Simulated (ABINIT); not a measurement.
Geometry relaxation of Ge (part 1 of 3)

Ge (I4₁/amd, 2 atoms in the cell), computed with Kohn-Sham DFT of a periodic cell, PBEsol, JTH PAW PBE v2.0, no spin polarisation (ABINIT 10.8.3).

The structure derives from a Materials Project entry.

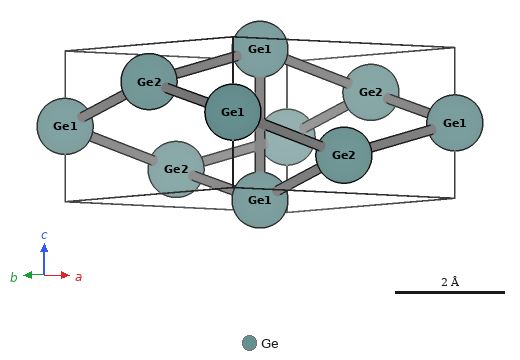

The input geometry (ball-and-stick view of the cell 2 times as large as that of the calculation, set on its symmetry axes, seen at an oblique angle; atoms are numbered from 1 in the order of the input). An atom can appear more than once, as a periodic image.

### Results in brief

- outcome: converged
- space group (tolerance 0.01 Å): I4₁/amd (141)
- electrons treated: 28
- free energy: −5200.1601 eV
- Fermi energy: 9.151 eV
- gap on the k-point mesh: none (metallic)
- pressure: 0.00 GPa
- final volume: 36.85 Å³
- largest force (length of the vector) at the end: under 0.001 eV/Å
- final cell: a = 3.890 Å, b = 3.890 Å, c = 3.890 Å, α = 97.43°, β = 97.43°, γ = 137.84°
- hardware: 1 thread of Arm Neoverse V1, 24 GiB of memory available, shared host
- wall time: 6.3 min
- peak memory: 0.19 GiB

### Input file
```
pp_dirpath "./"
pseudos "Ge.GGA_PBE-JTH.xml"

acell 3*1.0 Angstrom
rprim
    -2.5744897190     2.5744897190     1.3974126432
     2.5744897190    -2.5744897190     1.3974126432
     2.5744897190     2.5744897190    -1.3974126432
ntypat 1
znucl 32
natom 2
typat 1 1
xcart
     0.0000000000     0.0000000000     2.6407271787
     4.8650804796     0.0000000000     1.3203635894
chkprim 0
chksymtnons 0
tolsym 1.0e-6

ecut 598.650497 eV
pawecutdg 44.0
pawxcdev 0

kptopt 1
ngkpt 9 9 9
nshiftk 1
shiftk 0.0 0.0 0.0

ixc -116133

nband 18
occopt 3
tsmear 0.00183747

nstep 100
tolvrs 1.0e-9

iomode 3
prtwf 0
prtden 0
prteig 0
prtebands 0

ionmov 2
ntime 60
tolmxf 0.0001
optcell 2
dilatmx 1.08
ecutsm 0.5
```

Run as:
```bash
abinit run.abi > log 2>&1
```

### Log
```
.Version 10.8.3 of ABINIT
 Symmetries : space group I4_1/a m d (#141); Bravais tI (body-center tetrag.)
================================================================================
 Values of the parameters that define the memory need of the present run
     intxc =       0    ionmov =       2      iscf =      17    lmnmax =      18
     lnmax =       6     mgfft =      36  mpssoang =       3    mqgrid =    3001
     natom =       2  nloc_mem =       2    nspden =       1   nspinor =       1
    nsppol =       1      nsym =      16    n1xccc =       1    ntypat =       1
    occopt =       3   xclevel =       2
       mpw =        1574          nfft =       46656          nkpt =          75
 PAW method is used; the additional fine FFT grid is defined by:
   mgfftf=        48    nfftf =    110592
================================================================================
================================================================================

--------------------------------------------------------------------------------
------------- Echo of variables that govern the present computation ------------
--------------------------------------------------------------------------------
 -outvars: echo values of preprocessed input variables --------
            acell      1.8897261259E+00  1.8897261259E+00  1.8897261259E+00 Bohr
              amu      7.26100000E+01
          chkprim           0
      chksymtnons           0
          dilatmx      1.08000000E+00
             ecut      2.20000000E+01 Hartree
           ecutsm      5.00000000E-01 Hartree
           ionmov           2
                       outvar_i_n : Printing only first  50 k-points.
              ixc     -116133
                       outvar_i_n : Printing only first  50 k-points.
         kptrlatt        9    0    0      0    9    0      0    0    9
          kptrlen      4.75330892E+01
            natom           2
            nband          18
            ngfft          36      36      36
          ngfftdg          48      48      48
             nkpt          75
            nstep         100
             nsym          16
            ntime          60
           ntypat           1
                       prtocc : prtvol=0, do not print more k-points.
           occopt           3
          optcell           2
        pawecutdg      4.40000000E+01 Hartree
         pawxcdev           0
           prtden           0
        prtebands           0
           prteig           0
            prtwf           0
            rprim     -2.5744897190E+00  2.5744897190E+00  1.3974126432E+00
                       2.5744897190E+00 -2.5744897190E+00  1.3974126432E+00
                       2.5744897190E+00  2.5744897190E+00 -1.3974126432E+00
          spgroup         141
           tolmxf      1.00000000E-04
           tolsym      1.00000000E-06
           tolvrs      1.00000000E-09
           tsmear      1.83747000E-03 Hartree
            typat      1  1
           useylm           1
                       outvars : Printing only first  50 k-points.
           xangst     -8.6660320446E-10  1.3295261878E-16  1.3974126425E+00
                       2.5744897181E+00  6.6438468201E-17  6.9870632089E-01
            xcart     -1.6376427163E-09  2.5124403721E-16  2.6407271792E+00
                       4.8650804812E+00  1.2555050912E-16  1.3203635889E+00
             xred      4.9999999975E-01  4.9999999958E-01 -1.6830579379E-10
                       2.4999999975E-01  7.4999999958E-01  4.9999999983E-01
            znucl       32.00000

================================================================================

 chkinp: Checking input parameters for consistency.

================================================================================
== DATASET  1 ==================================================================

--- !DatasetInfo
iteration_state: {dtset: 1, }
dimensions: {natom: 2, nkpt: 75, mband: 18, nsppol: 1, nspinor: 1, nspden: 1, mpw: 1574, }
cutoff_energies: {ecut:  22.0, pawecutdg:  44.0, }
electrons: {nelect:   2.80000000E+01, charge:   0.00000000E+00, occopt:   3.00000000E+00, tsmear:   1.83747000E-03, }
meta: {optdriver: 0, ionmov: 2, optcell: 2, iscf: 17, paral_kgb: 0, }
...

 Real(R)+Recip(G) space primitive vectors, cartesian coordinates (Bohr,Bohr^-1):
 R(1)= -4.8650805  4.8650805  2.6407272  G(1)=  0.0000000  0.1027732  0.1893418
 R(2)=  4.8650805 -4.8650805  2.6407272  G(2)=  0.1027732  0.0000000  0.1893418
 R(3)=  4.8650805  4.8650805 -2.6407272  G(3)=  0.1027732  0.1027732  0.0000000
 Unit cell volume ucvol=  2.5001357E+02 bohr^3
 Angles (23,13,12)=  9.73769836E+01  9.73769836E+01  1.38005201E+02 degrees

 Coarse grid specifications (used for wave-functions):

 getcut: wavevector=  0.0000  0.0000  0.0000  ngfft=  36  36  36
         ecut(hartree)=     25.661   => boxcut(ratio)=   2.14418

 Fine grid specifications (used for densities):

 getcut: wavevector=  0.0000  0.0000  0.0000  ngfft=  48  48  48
         ecut(hartree)=     51.322   => boxcut(ratio)=   2.01977

--- Pseudopotential description ------------------------------------------------
- pspini: atom type   1  psp file is ./Ge.GGA_PBE-JTH.xml
 Pseudopotential format is: paw10
 basis_size (lnmax)=  6 (lmn_size= 18), orbitals=   0   0   1   1   2   2
 Spheres core radius: rc_sph= 2.30476891
 Shapefunction is SIN type: shapef(r)=[sin(pi*r/rshp)/(pi*r/rshp)]**2
 Radius for shape functions =  1.99988291
 Compensation charge density is not taken into account in XC energy/potential

   1.13473484E+03                                ecore*ucvol(ha*bohr**3)
--------------------------------------------------------------------------------

================================================================================

=== [ionmov= 2] Broyden-Fletcher-Goldfarb-Shanno method (forces)
================================================================================

--- Iteration: ( 1/60) Internal Cycle: (1/1)
--------------------------------------------------------------------------------

---SELF-CONSISTENT-FIELD CONVERGENCE--------------------------------------------

--- !BeginCycle
iteration_state: {dtset: 1, itime: 1, icycle: 1, }
solver: {iscf: 17, nstep: 100, nline: 4, wfoptalg: 10, }
tolerances: {tolvrs: 1.00E-09, }
...

     iter   Etot(hartree)      deltaE(h)  residm     nres2
 ETOT  1  -190.03981099380    -1.900E+02 7.580E+00 3.473E+00
 ETOT  2  -191.10329672008    -1.063E+00 5.232E-01 4.317E-01
 ETOT  3  -191.10266355836     6.332E-04 3.658E-01 1.160E-01
 ETOT  4  -191.10241446223     2.491E-04 1.039E-01 1.875E-02
 ETOT  5  -191.10234370985     7.075E-05 1.655E-02 6.328E-04
 ETOT  6  -191.10234407429    -3.644E-07 1.170E-02 1.284E-04
 ETOT  7  -191.10234445379    -3.795E-07 2.925E-03 3.934E-06
 ETOT  8  -191.10234446870    -1.491E-08 2.389E-03 4.108E-06
 ETOT  9  -191.10234445178     1.692E-08 8.492E-04 3.987E-07
 ETOT 10  -191.10234445262    -8.301E-10 4.679E-04 2.781E-08
 ETOT 11  -191.10234445261     9.095E-12 5.136E-04 2.187E-08
 ETOT 12  -191.10234445257     3.803E-11 3.575E-04 7.845E-09
 ETOT 13  -191.10234445256     3.922E-12 5.768E-04 8.092E-10

 At SCF step   13       nres2   =  8.09E-10 < tolvrs=  1.00E-09 =>converged.

 Cartesian components of stress tensor (hartree/bohr^3)
  sigma(1 1)=  2.09682496E-05  sigma(3 2)=  0.00000000E+00
  sigma(2 2)=  2.09682496E-05  sigma(3 1)=  0.00000000E+00
  sigma(3 3)=  3.46687458E-06  sigma(2 1)=  0.00000000E+00

--- !ResultsGS
iteration_state: {dtset: 1, itime: 1, icycle: 1, }
comment   : Summary of ground state results
lattice_vectors:
- [ -4.8650805,   4.8650805,   2.6407272, ]
- [  4.8650805,  -4.8650805,   2.6407272, ]
- [  4.8650805,   4.8650805,  -2.6407272, ]
lattice_lengths: [   7.36963,    7.36963,    7.36963, ]
lattice_angles: [ 97.377,  97.377, 138.005, ] # degrees, (23, 13, 12)
lattice_volume:   2.5001357E+02
convergence: {deltae:  3.922E-12, res2:  8.092E-10, residm:  5.768E-04, diffor: null, }
etotal    :  -1.91102344E+02
entropy   :   0.00000000E+00
fermie    :   3.33693348E-01
cartesian_stress_tensor: # hartree/bohr^3
- [  2.09682496E-05,   0.00000000E+00,   0.00000000E+00, ]
- [  0.00000000E+00,   2.09682496E-05,   0.00000000E+00, ]
- [  0.00000000E+00,   0.00000000E+00,   3.46687458E-06, ]
pressure_GPa:  -4.4527E-01
xred      :
- [  5.0000E-01,   5.0000E-01,  -1.6831E-10, Ge]
- [  2.5000E-01,   7.5000E-01,   5.0000E-01, Ge]
cartesian_forces: # hartree/bohr
- [ -1.81605262E-29,  -2.33492479E-29,  -1.91186346E-29, ]
- [  1.81605262E-29,   2.33492479E-29,   1.91186346E-29, ]
force_length_stats: {min:   3.52209352E-29, max:   3.52209352E-29, mean:   3.52209352E-29, }
...

 Integrated electronic density in atomic spheres:
 ------------------------------------------------
 Atom  Sphere_radius  Integrated_density
    1        2.30477         12.23728524
    2        2.30477         12.23728524

---OUTPUT-----------------------------------------------------------------------

 Cartesian coordinates (xcart) [bohr]
 -1.63764271625613E-09  2.51244037209154E-16  2.64072717918222E+00
  4.86508048123764E+00  1.25550509124114E-16  1.32036358891778E+00
 Reduced coordinates (xred)
  4.99999999745020E-01  4.99999999576714E-01 -1.68305793786605E-10
  2.49999999745020E-01  7.49999999576714E-01  4.99999999831694E-01
 Cartesian forces (fcart) [Ha/bohr]; max,rms= 2.33492E-29 2.03348E-29 (free atoms)
 -1.81605261610259E-29 -2.33492479213191E-29 -1.91186345588464E-29
  1.81605261610259E-29  2.33492479213191E-29  1.91186345588464E-29
 Gradient of E wrt nuclear positions in reduced coordinates (gred)
  7.57306469012171E-29  2.52435489670723E-29  1.51461293802434E-28
 -7.57306469012172E-29 -2.52435489670724E-29 -1.51461293802434E-28
 Scale of Primitive Cell (acell) [bohr]
  1.88972612590778E+00  1.88972612590778E+00  1.88972612590778E+00
 Real space primitive translations (rprimd) [bohr]
 -4.86508048287528E+00  4.86508048287528E+00  2.64072718052889E+00
  4.86508048287528E+00 -4.86508048287528E+00  2.64072718052889E+00
  4.86508048287528E+00  4.86508048287528E+00 -2.64072718052889E+00
 Unitary Cell Volume (ucvol) [Bohr^3]=  2.50013572154586E+02
 Angles (23,13,12)= [degrees]
  9.73769836463745E+01  9.73769836463745E+01  1.38005200646932E+02
 Lengths [Bohr]
  7.36963067267907E+00  7.36963067267907E+00  7.36963067267907E+00
 Stress tensor in cartesian coordinates (strten) [Ha/bohr^3]
  2.09682496055026E-05  0.00000000000000E+00  0.00000000000000E+00
  0.00000000000000E+00  2.09682496055061E-05  0.00000000000000E+00
  0.00000000000000E+00  0.00000000000000E+00  3.46687457580125E-06
 Total energy (etotal) [Ha]= -1.91102344452564E+02

--- Iteration: ( 2/60) Internal Cycle: (1/1)
--------------------------------------------------------------------------------

---SELF-CONSISTENT-FIELD CONVERGENCE--------------------------------------------

--- !BeginCycle
iteration_state: {dtset: 1, itime: 2, icycle: 1, }
solver: {iscf: 17, nstep: 100, nline: 4, wfoptalg: 10, }
tolerances: {tolvrs: 1.00E-09, }
...

     iter   Etot(hartree)      deltaE(h)  residm     nres2
 ETOT  1  -191.10237141921    -1.911E+02 1.152E+01 9.955E-03
 ETOT  2  -191.10235424963     1.717E-05 4.417E-02 8.675E-04
 ETOT  3  -191.10235120947     3.040E-06 1.133E-02 1.758E-04
 ETOT  4  -191.10235041854     7.909E-07 8.838E-03 1.413E-05
 ETOT  5  -191.10235038843     3.010E-08 6.964E-03 2.046E-06
 ETOT  6  -191.10235038696     1.469E-09 1.184E-03 2.392E-07
 ETOT  7  -191.10235038609     8.725E-10 2.482E-04 1.671E-08
 ETOT  8  -191.10235038612    -3.274E-11 1.203E-03 3.512E-09
 ETOT  9  -191.10235038612     1.819E-12 2.468E-04 1.171E-09
 ETOT 10  -191.10235038612     2.558E-13 1.160E-03 1.361E-10

 At SCF step   10       nres2   =  1.36E-10 < tolvrs=  1.00E-09 =>converged.

 Cartesian components of stress tensor (hartree/bohr^3)
  sigma(1 1)=  1.63997833E-05  sigma(3 2)=  0.00000000E+00
  sigma(2 2)=  1.63997833E-05  sigma(3 1)=  0.00000000E+00
  sigma(3 3)=  1.41999334E-06  sigma(2 1)=  0.00000000E+00

--- !ResultsGS
iteration_state: {dtset: 1, itime: 2, icycle: 1, }
comment   : Summary of ground state results
lattice_vectors:
- [ -4.8620201,   4.8620201,   2.6404525, ]
- [  4.8620201,  -4.8620201,   2.6404525, ]
- [  4.8620201,   4.8620201,  -2.6404525, ]
lattice_lengths: [   7.36549,    7.36549,    7.36549, ]
lattice_angles: [ 97.384,  97.384, 137.985, ] # degrees, (23, 13, 12)
lattice_volume:   2.4967316E+02
convergence: {deltae:  2.558E-13, res2:  1.361E-10, residm:  1.160E-03, diffor: null, }
etotal    :  -1.91102350E+02
entropy   :   0.00000000E+00
fermie    :   3.34379212E-01
cartesian_stress_tensor: # hartree/bohr^3
- [  1.63997833E-05,   0.00000000E+00,   0.00000000E+00, ]
- [  0.00000000E+00,   1.63997833E-05,   0.00000000E+00, ]
- [  0.00000000E+00,   0.00000000E+00,   1.41999334E-06, ]
pressure_GPa:  -3.3559E-01
xred      :
- [  5.0000E-01,   5.0000E-01,  -1.6831E-10, Ge]
- [  2.5000E-01,   7.5000E-01,   5.0000E-01, Ge]
cartesian_forces: # hartree/bohr
- [ -1.29799694E-29,  -1.29799694E-29,   9.56031161E-30, ]
- [  1.29799694E-29,   1.29799694E-29,  -9.56031161E-30, ]
force_length_stats: {min:   2.06968300E-29, max:   2.06968300E-29, mean:   2.06968300E-29, }
...

 Integrated electronic density in atomic spheres:
 ------------------------------------------------
 Atom  Sphere_radius  Integrated_density
    1        2.30477         12.24009785
    2        2.30477         12.24009785

---OUTPUT-----------------------------------------------------------------------

 Cartesian coordinates (xcart) [bohr]
 -1.63661256435432E-09  2.54221359015054E-16  2.64045252708465E+00
  4.86202011458120E+00  5.03656891909015E-16  1.32022626286906E+00
 Reduced coordinates (xred)
  4.99999999745020E-01  4.99999999576714E-01 -1.68305793786605E-10
  2.49999999745020E-01  7.49999999576714E-01  4.99999999831694E-01
 Cartesian forces (fcart) [Ha/bohr]; max,rms= 1.29800E-29 1.19493E-29 (free atoms)
 -1.29799694178916E-29 -1.29799694178916E-29  9.56031161146109E-30
  1.29799694178916E-29  1.29799694178916E-29 -9.56031161146110E-30
 Gradient of E wrt nuclear positions in reduced coordinates (gred)
 -2.52435489670723E-29 -2.52435489670724E-29  1.51461293802434E-28
  2.52435489670724E-29  2.52435489670724E-29 -1.51461293802434E-28
 Scale of Primitive Cell (acell) [bohr]
  7.36549175384182E+00  7.36549175384182E+00  7.36549175384182E+00
 Real space primitive translations (rprimd) [bohr]
 -4.86202011621781E+00  4.86202011621781E+00  2.64045252843118E+00
  4.86202011621781E+00 -4.86202011621781E+00  2.64045252843118E+00
  4.86202011621781E+00  4.86202011621781E+00 -2.64045252843118E+00
 Unitary Cell Volume (ucvol) [Bohr^3]=  2.49673159999011E+02
 Angles (23,13,12)= [degrees]
  9.73837782175813E+01  9.73837782175813E+01  1.37985062145632E+02
 Lengths [Bohr]
  7.36549175384182E+00  7.36549175384182E+00  7.36549175384182E+00
 Stress tensor in cartesian coordinates (strten) [Ha/bohr^3]
  1.63997833265046E-05  0.00000000000000E+00  0.00000000000000E+00
  0.00000000000000E+00  1.63997833265081E-05  0.00000000000000E+00
  0.00000000000000E+00  0.00000000000000E+00  1.41999334382636E-06
 Total energy (etotal) [Ha]= -1.91102350386121E+02

 Difference of energy with previous step (new-old):
           Absolute (Ha)=-5.93356E-06
           Relative     =-3.10491E-08

--- Iteration: ( 3/60) Internal Cycle: (1/1)
--------------------------------------------------------------------------------

---SELF-CONSISTENT-FIELD CONVERGENCE--------------------------------------------

--- !BeginCycle
iteration_state: {dtset: 1, itime: 3, icycle: 1, }
solver: {iscf: 17, nstep: 100, nline: 4, wfoptalg: 10, }
tolerances: {tolvrs: 1.00E-09, }
...
```
